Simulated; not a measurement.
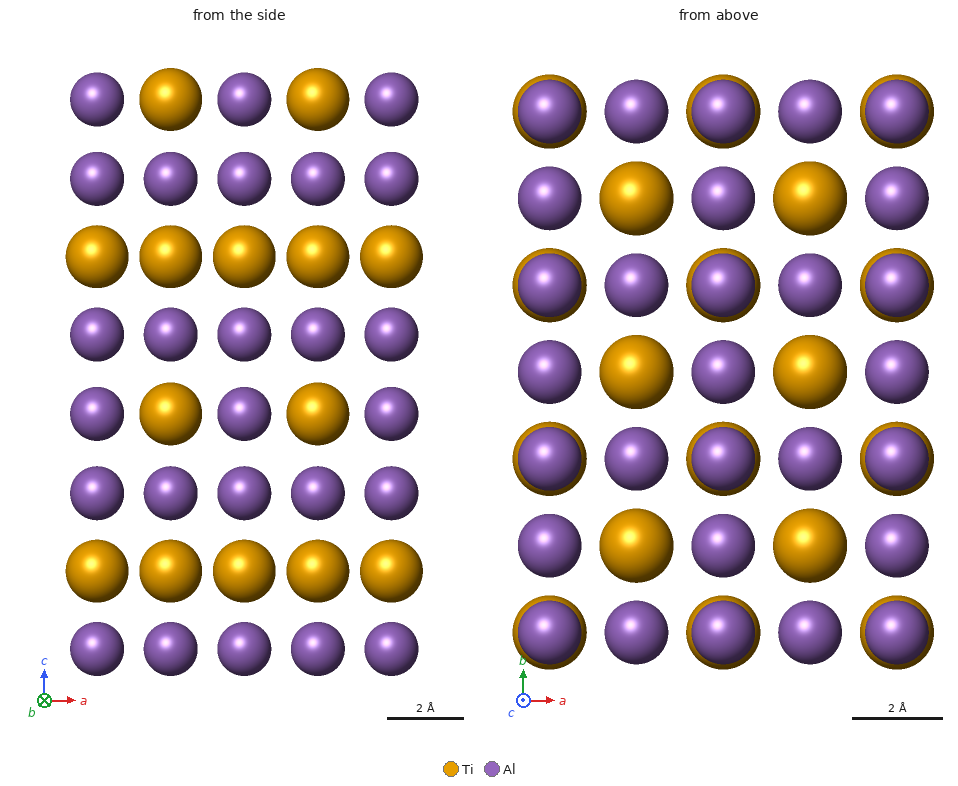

A spheres-only picture of a periodic slab, seen from the side and from above. The surface normal points up in side views; the vacuum is left out. 2×3 cells are drawn in the plane, with atoms at the edges repeated.

The cell holds 6 Ti, 10 Al.

> Give the termination of both faces.

The top face ends in Al and Ti, the bottom face in Al. The faces differ, so the slab can carry a dipole.

> How thick is it?

About 15 Å from the lowest to the highest atom.

> Name the atomic layers in order from the top face down.

Eight planes: TiAl / Al / Ti / Al / TiAl / Al / Ti / Al.

Provenance: a structure listed in the Materials Project. The cell was then strained or its atoms displaced on purpose. A calculation with the program used it as input.

At this level of theory the run's own cell isn't at rest (force components up to 0.9 eV/Å), so its distances can differ from those at equilibrium, the more so the softer the solid.

The PBEsol single point behind this (16 atoms in its input) needed 38 s of wall time on 2 threads of Arm Neoverse V2, with a peak memory of 0.95 GiB. The host was shared, and the program was a development build.
